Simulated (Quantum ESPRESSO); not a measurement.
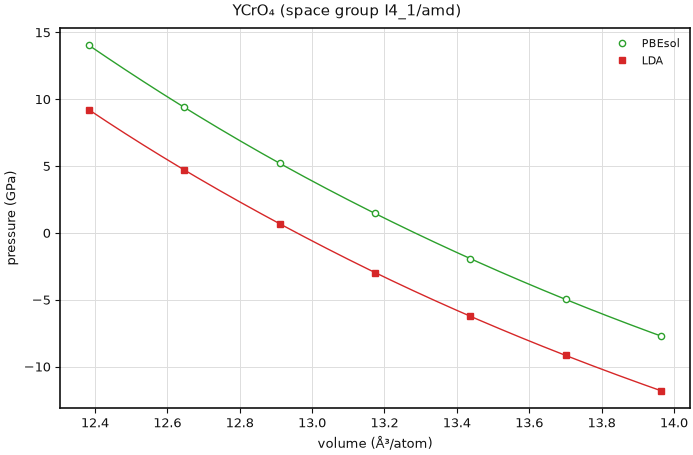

The figure shows the pressure against volume, with one curve for each functional, for YCrO₄ (space group I4_1/amd).

Computed with Quantum ESPRESSO 7.5: plane-wave DFT, collinear spins; energies at scaled volumes of the given cell, shape and fractions fixed, counted from the fit's minimum, third-order Birch-Murnaghan fit. All runs: collinear spin.

k mesh 3×3×3; occupations Fermi–Dirac; smearing width 0.05 eV; wave cutoff 612.3 eV; density cutoff 4898 eV.

Settings that differ: PBEsol: potentials GBRV-1.5-PBEsol; LDA: potentials GBRV-1.5-LDA.

**Order the curves by fitted equilibrium volume, smallest first.**

LDA 12.971, PBEsol 13.296 Å³/atom.

**Order the curves by fitted bulk modulus, smallest first.**

PBEsol 171.7, LDA 184.6 GPa.

Note: coarse k mesh; the atomic fractions, and in a volume scan the shape, are frozen while scaling, which makes layered, chain and framework solids too stiff.

The computed values:

PBEsol:
```csv
volume (Å³/atom),pressure (GPa)
12.38,14.03
12.65,9.39
12.91,5.21
13.17,1.46
13.44,-1.92
13.70,-4.97
13.96,-7.71
```

LDA:
```csv
volume (Å³/atom),pressure (GPa)
12.38,9.21
12.65,4.71
12.91,0.69
13.17,-2.96
13.44,-6.23
13.70,-9.16
13.96,-11.80
```

Wall times with 12 atoms in the input: LDA single point (7 runs), 77 s to 1.8 min each; PBEsol single point (7 runs), 78 s to 1.9 min each; PBEsol equation of state, 11 min; LDA equation of state, 11 min. They ran on 2 MPI ranks of AMD EPYC 7R43 (Zen 3) or Arm Neoverse V2. The times give a sense of scale, and aren't a controlled comparison. The hosts were shared with other jobs.
